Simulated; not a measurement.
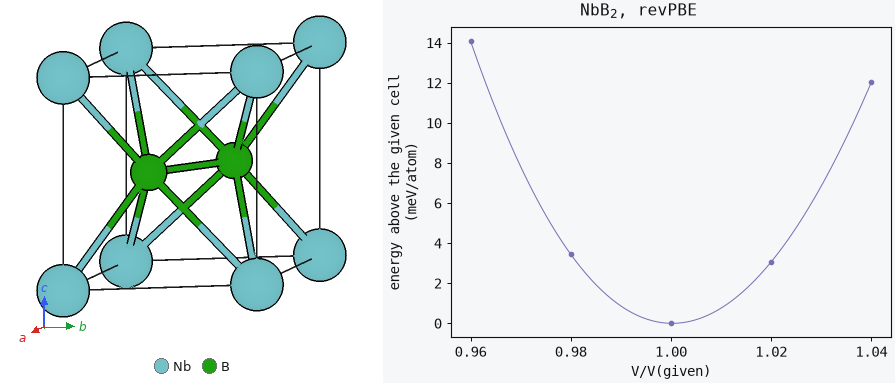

The picture above shows the energy above the given cell against V/V(given) for NbB₂, space group P6/mmm (No. 191). The conventional cell is drawn beside the plot.

Structure:
```xyz
3
Lattice="3.1011 0.0000 0.0000 -1.5505 2.6856 0.0000 0.0000 0.0000 3.3810" Properties=species:S:1:pos:R:3 pbc="T T T"
Nb    0.0000    0.0000    0.0000
B     0.0000    1.7904    1.6905
B     1.5505    0.8952    1.6905
```

Method: plane-wave density functional theory, PAW datasets, Gaussian smearing 0.05 eV: equation of state, the given zero-pressure cell scaled in volume with shape and atoms relaxed (as far as symmetry leaves them free). Level: revPBE, no spin polarisation. The state reached is without moments.

exact exchange fraction 0; fraction rule fixed; exchange screening 0 1/Å; wave cutoff 420 eV; k mesh 8×8×8.

V(given) is 9.39 Å³/atom.

From this curve and the settings, what does the calculation give for the pressure at the same points?

The pressure falls from 12.34 GPa at V/V(given) 0.96 to −9.99 GPa at 1.04, and changes sign near 1.00.

```tsv
V/V(given)	pressure (GPa)
0.96	12.34
0.98	5.88
1.00	0.05
1.02	-5.23
1.04	-9.99
```

Timing: 5 of the runs behind this (revPBE fixed-volume relaxation; inputs of 3 atoms) needed 1.6 s of wall time each, on 4 threads of Arm Neoverse V1. Launch command: `dft run input.yaml --threads 4 --pin off --max-ram 8192MiB --backend cpu --events-out ev --progress --plain --runs-dir out`. The hosts were shared, so the times are rough. The program was a development build.
